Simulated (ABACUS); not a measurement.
**GaN: band-structure run (part 2 of 2)**

The same run, continued: GaN (F-43m, 2 atoms in the cell); Kohn-Sham DFT of a periodic cell, r2SCAN, SG15 ONCV 1.2 PBE, no spin polarisation (ABACUS 3.10.1); cutoff 1360.57 eV, 7×7×7 k-mesh, fermi-dirac of 0.05 eV. The structure derives from a Materials Project entry.

Geometry of the input (Å; fractional positions):
```
0.0000  2.2535  2.2535
2.2535  0.0000  2.2535
2.2535  2.2535  0.0000
Ga 0.0000  0.0000  0.0000
N  0.2500  0.2500  0.2500
```

Log, continued
```
----------------------------------------------------------
     Energy           Rydberg                 eV
----------------------------------------------------------
 E_KohnSham     -150.0385345446      -2041.3789893758
 E_Harris       -150.0003473938      -2040.8594265357
 E_Fermi        0.8524850718         11.5986544358
----------------------------------------------------------

 LCAO ALGORITHM --------------- ION=   1  ELEC=   5--------------------------------

 Density error is 0.000245736946131
----------------------------------------------------------
     Energy           Rydberg                 eV
----------------------------------------------------------
 E_KohnSham     -150.0385814269      -2041.3796272426
 E_Harris       -150.0515000893      -2041.5553946623
 E_Fermi        0.8521560967         11.5941785002
----------------------------------------------------------

 LCAO ALGORITHM --------------- ION=   1  ELEC=   6--------------------------------

 Density error is 4.49109152048e-05
----------------------------------------------------------
     Energy           Rydberg                 eV
----------------------------------------------------------
 E_KohnSham     -150.0385818910      -2041.3796335573
 E_Harris       -150.0366788151      -2041.3537408808
 E_Fermi        0.8520392748         11.5925890568
----------------------------------------------------------

 LCAO ALGORITHM --------------- ION=   1  ELEC=   7--------------------------------

 Density error is 7.81757278843e-06
----------------------------------------------------------
     Energy           Rydberg                 eV
----------------------------------------------------------
 E_KohnSham     -150.0385819186      -2041.3796339333
 E_Harris       -150.0383019902      -2041.3758253108
 E_Fermi        0.8520211596         11.5923425867
----------------------------------------------------------

 LCAO ALGORITHM --------------- ION=   1  ELEC=   8--------------------------------

 Density error is 1.29658737224e-06
----------------------------------------------------------
     Energy           Rydberg                 eV
----------------------------------------------------------
 E_KohnSham     -150.0385819190      -2041.3796339378
 E_Harris       -150.0386488733      -2041.3805448975
 E_Fermi        0.8520240967         11.5923825481
----------------------------------------------------------

 LCAO ALGORITHM --------------- ION=   1  ELEC=   9--------------------------------

 Density error is 1.11052594406e-07
----------------------------------------------------------
     Energy           Rydberg                 eV
----------------------------------------------------------
 E_KohnSham     -150.0385819190      -2041.3796339380
 E_Harris       -150.0385790937      -2041.3795954986
 E_Fermi        0.8520242358         11.5923844403
----------------------------------------------------------

 LCAO ALGORITHM --------------- ION=   1  ELEC=  10--------------------------------

 Density error is 2.27018576521e-08
----------------------------------------------------------
     Energy           Rydberg                 eV
----------------------------------------------------------
 E_KohnSham     -150.0385819190      -2041.3796339381
 E_KS(sigma->0) -150.0385819190      -2041.3796339381
 E_Harris       -150.0385814406      -2041.3796274292
 E_band         0.4111506920         5.5939921475
 E_one_elec     -53.4723300192       -727.5283735974
 E_Hartree      42.1439362105        573.3976686115
 E_xc           -22.0358709941       -299.8134059128
 E_Ewald        -116.6743171162      -1587.4355230393
 E_entropy(-TS) -0.0000000000        -0.0000000000
 E_descf        0.0000000000         0.0000000000
 E_exx          0.0000000000         0.0000000000
 E_Fermi        0.8520242692         11.5923848951
----------------------------------------------------------

 charge density convergence is achieved
 final etot is -2041.3796339 eV
 EFERMI = 11.592384895 eV

 STATE ENERGY(eV) AND OCCUPATIONS    NSPIN == 1
 1/20 kpoint (Cartesian) = 0.0000 0.0000 0.0000 (661 pws)
       1       -6.49786     0.00583090
       2       -3.06266     0.00583090
       3       -3.06266     0.00583090
       4       -3.06266     0.00583090
       5       -2.68785     0.00583090
       6       -2.68785     0.00583090
       7        10.4869     0.00583090
       8        10.4869     0.00583090
       9        10.4869     0.00583090
      10        12.6354    5.08794e-12
      11        21.1911    2.46749e-86
      12        21.1911    2.46749e-86
      13        21.1911    2.46749e-86
      14        31.1077        0.00000
      15        31.1077        0.00000
      16        31.1093        0.00000
      17        32.3235        0.00000
      18        32.3235        0.00000
      19        32.3235        0.00000

 2/20 kpoint (Cartesian) = 0.031697 0.031697 0.031697 (661 pws)
       1       -6.32134      0.0466472
       2       -3.03381      0.0466472
       3       -3.03381      0.0466472
       4       -2.98571      0.0466472
       5       -2.68954      0.0466472
       6       -2.68954      0.0466472
       7        8.52928      0.0466472
       8        10.2471      0.0466472
       9        10.2471      0.0466472
      10        14.0231    3.59452e-23
      11        20.5290    1.11306e-79
      12        21.5062    3.61532e-88
      13        21.5062    3.61532e-88
      14        28.8769        0.00000
      15        28.8769        0.00000
      16        30.7935        0.00000
      17        33.0106        0.00000
      18        35.9185        0.00000
      19        35.9185        0.00000

 3/20 kpoint (Cartesian) = 0.063393 0.063393 0.063393 (656 pws)
       1       -5.81380      0.0466472
       2       -2.98310      0.0466472
       3       -2.98310      0.0466472
       4       -2.67688      0.0466472
       5       -2.67688      0.0466472
       6       -2.62080      0.0466472
       7        5.71908      0.0466472
       8        9.77396      0.0466472
       9        9.77396      0.0466472
      10        15.1857    2.87031e-33
      11        20.0959    6.43614e-76
      12        21.6732        0.00000
      13        21.6732        0.00000
      14        28.7674        0.00000
      15        28.7674        0.00000
      16        29.5756        0.00000
      17        36.3813        0.00000
      18        39.0719        0.00000
      19        39.0719        0.00000

 4/20 kpoint (Cartesian) = 0.095090 0.095090 0.095090 (652 pws)
       1       -5.45004      0.0466472
       2       -2.96143      0.0466472
       3       -2.96143      0.0466472
       4       -2.64541      0.0466472
       5       -2.64541      0.0466472
       6       -1.89859      0.0466472
       7        3.49201      0.0466472
       8        9.44079      0.0466472
       9        9.44079      0.0466472
      10        15.5170    3.80120e-36
      11        20.2398    3.61532e-77
      12        21.3613    6.56432e-87
      13        21.3613    6.56432e-87
      14        28.7650        0.00000
      15        30.9203        0.00000
      16        30.9203        0.00000
      17        35.4702        0.00000
      18        37.3352        0.00000
      19        37.3352        0.00000

 5/20 kpoint (Cartesian) = 0.0000 0.0000 0.063393 (663 pws)
       1       -6.24874      0.0349854
       2       -3.00545      0.0349854
       3       -3.00545      0.0349854
       4       -3.00069      0.0349854
       5       -2.70621      0.0349854
       6       -2.67203      0.0349854
       7        8.60230      0.0349854
       8        9.82272      0.0349854
       9        9.82272      0.0349854
      10        14.5024    1.85320e-27
      11        19.6700    2.41250e-72
      12        21.9960        0.00000
      13        21.9960        0.00000
      14        25.8628        0.00000
      15        31.6746        0.00000
      16        32.3826        0.00000
      17        34.2769        0.00000
      18        34.2769        0.00000
      19        36.4421        0.00000

 6/20 kpoint (Cartesian) = 0.031697 0.095090 0.031697 (659 pws)
       1       -5.84346       0.139942
       2       -2.97485       0.139942
       3       -2.94634       0.139942
       4       -2.81566       0.139942
       5       -2.65505       0.139942
       6       -2.62528       0.139942
       7        6.55511       0.139942
       8        9.25130       0.139942
       9        9.28405       0.139942
      10        15.6339    1.10130e-36
      11        19.0130    4.91319e-66
      12        21.7429        0.00000
      13        22.5247        0.00000
      14        25.2782        0.00000
      15        31.3092        0.00000
      16        32.6792        0.00000
      17        36.0883        0.00000
      18        37.9498        0.00000
      19        39.5175        0.00000

[... levels at 14 further k points ...]

 correction force for each atom along direction 1 is -0.000845865
 correction force for each atom along direction 2 is 0.00309702
 correction force for each atom along direction 3 is 0.00229683
------------------------------------------------------------------------------------------
 TOTAL-FORCE (eV/Angstrom)
------------------------------------------------------------------------------------------
                       Ga1         0.0000000000         0.0000000000         0.0000000000
                        N1         0.0000000000         0.0000000000         0.0000000000
------------------------------------------------------------------------------------------

----------------------------------------------------------------
 TOTAL-STRESS (KBAR)
----------------------------------------------------------------
         3.0424846295         0.0000000000         0.0000000000
         0.0000000000         3.0424846295        -0.0000000000
         0.0000000000        -0.0000000000         3.0424846295
----------------------------------------------------------------
 TOTAL-PRESSURE: 3.042485 KBAR

 --------------------------------------------
 !FINAL_ETOT_IS -2041.3796339380596692 eV
 --------------------------------------------
```

Standard output
```
ABACUS v3.10.1

               Atomic-orbital Based Ab-initio Computation at UStc

 dft_functional readin is: MGGA_X_R2SCAN+MGGA_C_R2SCAN
 dft_functional in pseudopot file is: PBE
 Please make sure this is what you need
 dft_functional readin is: MGGA_X_R2SCAN+MGGA_C_R2SCAN
 dft_functional in pseudopot file is: PBE
 Please make sure this is what you need

%%%%%%%%%%%%%%%%%%%%%%%%%%%%%%%%%%%%%%%%%%%%%%%%%%%%%%%%%%%%%%%%%%%%%%%%%%%%%%%%%%%%%%%%%%%%%%%%%%%%%%%%%
 Warning: the number of valence electrons in pseudopotential > 3 for Ga: [Ar] 3d10 4s2 4p1
 Pseudopotentials with additional electrons can yield (more) accurate outcomes, but may be less efficient.
 If you're confident that your chosen pseudopotential is appropriate, you can safely ignore this warning.
%%%%%%%%%%%%%%%%%%%%%%%%%%%%%%%%%%%%%%%%%%%%%%%%%%%%%%%%%%%%%%%%%%%%%%%%%%%%%%%%%%%%%%%%%%%%%%%%%%%%%%%%%

 UNIFORM GRID DIM        : 40 * 40 * 40
 UNIFORM GRID DIM(BIG)   : 8 * 8 * 8
func,idMGGA_X_R2SCAN 497
func,idMGGA_C_R2SCAN 498
 ---------------------------------------------------------
 Self-consistent calculations for electrons
 ---------------------------------------------------------
 SPIN    KPOINTS         PROCESSORS  THREADS     NBASE
 1       20              4           4           31
 ---------------------------------------------------------
 Use Systematically Improvable Atomic bases
 ---------------------------------------------------------
 ELEMENT ORBITALS        NBASE       NATOM       XC
 Ga      2s2p2d-8au      18          1
 N       2s2p1d-6au      13          1
 ---------------------------------------------------------
 Initial plane wave basis and FFT box
 ---------------------------------------------------------
 -------------------------------------------
 SELF-CONSISTENT :
 -------------------------------------------
 START CHARGE      : atomic
 ITER       ETOT/eV          EDIFF/eV         DRHO         DKIN
 GE1     -2.03808596e+03   0.00000000e+00   1.0969e-01   1.0714e+00
 GE2     -2.04062319e+03  -2.53723065e+00   5.6006e-02   7.7573e-01
 GE3     -2.04137376e+03  -7.50575295e-01   1.5108e-02   7.5660e-02
 GE4     -2.04137899e+03  -5.22523285e-03   3.5285e-03   2.2477e-02
 GE5     -2.04137963e+03  -6.37866854e-04   2.4574e-04   2.5083e-03
 GE6     -2.04137963e+03  -6.31466427e-06   4.4911e-05   5.6891e-04
 GE7     -2.04137963e+03  -3.75976402e-07   7.8176e-06   6.8402e-05
 GE8     -2.04137963e+03  -4.56302690e-09   1.2966e-06   2.1180e-06
 GE9     -2.04137963e+03  -1.99535753e-10   1.1105e-07   7.3503e-07
 GE10    -2.04137963e+03  -1.77880710e-11   2.2702e-08   6.7066e-07
----------------------------------------------------------------
 TOTAL-STRESS (KBAR)
----------------------------------------------------------------
         3.0424846295         0.0000000000         0.0000000000
         0.0000000000         3.0424846295        -0.0000000000
         0.0000000000        -0.0000000000         3.0424846295
----------------------------------------------------------------
 TOTAL-PRESSURE: 3.042485 KBAR
```

File mulliken.txt
```
 0
CALCULATE THE MULLIkEN ANALYSIS FOR EACH ATOM
 Total charge:	18
Decomposed Mulliken populations
0                             Zeta of Ga              Spin 1
s                                      0              1.1488
s                                      1             -0.0117
SUM OVER M+Zeta                                       1.1371

pz                                     0              0.1545
px                                     0              0.1399
py                                     0              0.1608
SUM OVER M                                            0.4553
pz                                     1             -0.0475
px                                     1              0.0881
py                                     1              0.0498
SUM OVER M                                            0.0904
SUM OVER M+Zeta                                       0.5457

dz^2                                   0              2.0004
dxz                                    0              1.9963
dyz                                    0              1.9943
dx^2-y^2                               0              2.0006
dxy                                    0              1.9954
SUM OVER M                                            9.9871
dz^2                                   1              0.1107
dxz                                    1              0.1105
dyz                                    1              0.1224
dx^2-y^2                               1              0.0613
dxy                                    1              0.1492
SUM OVER M                                            0.5541
SUM OVER M+Zeta                                      10.5412

SUM OVER M+Zeta+L                                    12.2240

Total Charge on atom:                 Ga             12.2240


1                              Zeta of N              Spin 1
s                                      0              1.7501
s                                      1              0.0086
SUM OVER M+Zeta                                       1.7587

pz                                     0              1.3011
px                                     0              1.3419
py                                     0              1.3690
SUM OVER M                                            4.0120
pz                                     1             -0.0178
px                                     1             -0.0195
py                                     1             -0.0010
SUM OVER M                                           -0.0383
SUM OVER M+Zeta                                       3.9736

dz^2                                   0              0.0095
dxz                                    0              0.0077
dyz                                    0              0.0081
dx^2-y^2                               0              0.0071
dxy                                    0              0.0113
SUM OVER M                                            0.0437
SUM OVER M+Zeta                                       0.0437

SUM OVER M+Zeta+L                                     5.7760

Total Charge on atom:                  N              5.7760
```

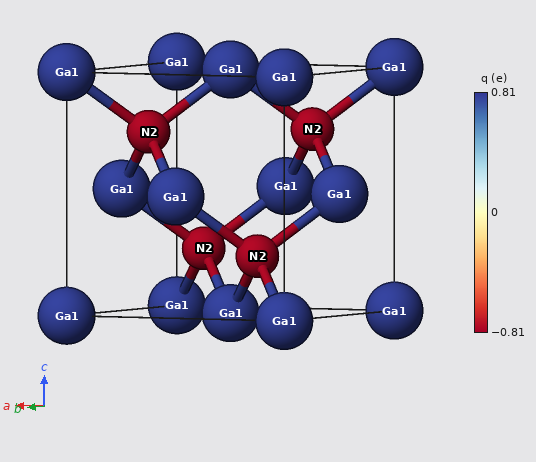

Fig. 1: Mulliken charges, as the colour of each atom (ball-and-stick view of the cell 4 times as large as that of the calculation, set on its symmetry axes, seen at an oblique angle; atoms are numbered from 1 in the order of the input). By element: Ga +0.78 and N −0.78 e.
